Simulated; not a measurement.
Consider Si.

Input file:

```
crystal:
  lattice:
    - [0.0, 2.72185119, 2.72185119]
    - [2.72185119, 0.0, 2.72185119]
    - [2.72185119, 2.72185119, 0.0]
  atoms:
    - { symbol: Si, position: [0.75, 0.75, 0.75] }
    - { symbol: Si, position: [0.5, 0.5, 0.5] }
basis:
  ecutwfc: 420
kpoints:
  mp_grid: { grid: [8, 8, 8] }
hamiltonian:
  xc: pbe
scf:
  occupations: { method: gaussian, width: 0.02 }
output:
  forces: true
  stress: true
  eigenvalues: true
  write_density: true
  write_potential: true
  elf: true
  volumetric_format: npy
relax:
  adjacent_minimum: "off"
  f_tol: 0.005
  max_steps: 80
  cell: { stress_tol: 0.05 }
```

Run with:

```sh
dft run input.yaml --threads 8 --pin off --max-ram 20480MiB --backend cpu --events-out ev --progress --plain --runs-dir out
```

Below, planes, directions and counts refer to the conventional cell (a = 5.47 Å, b = 5.47 Å, c = 5.47 Å, α = 90.00°, β = 90.00°, γ = 90.00°).

The fields are those of the relaxed geometry.

Space group Fd-3m; a cell that goes back to a database of computed crystals (as listed there, or changed since), not necessarily the ambient phase.

Computed with DFT PBE, scalar-relativistic, plane waves, PAW.

> What will maps of the valence pseudo-density and electron localisation function show?

Si–Si (2.37 Å): the density is about 0.56 e/Å³ at the midpoint; the ELF peaks at about 0.95 between the atoms (a covalent bond).

> Does the calculation give a band gap?

It is gapped, with a Kohn–Sham gap of 0.65 eV on the k-point mesh, an upper bound to the gap of this method.

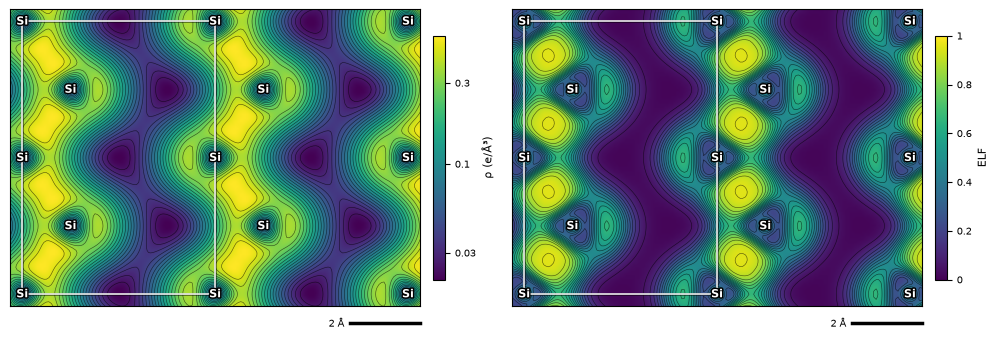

Computed valence pseudo-density and electron localisation function on the (110) plane of the conventional cell, in this order. 

In a PAW calculation such maps are meaningful between the atoms, not at the nuclei.

Cost: the PBE cell relaxation behind this (2 atoms in its input) took 5.1 s on 8 threads of Intel Xeon at 2.5 GHz (Skylake/Cascade Lake), with a peak memory of 0.34 GiB. The host was shared, so the time is rough. The program was a development build.
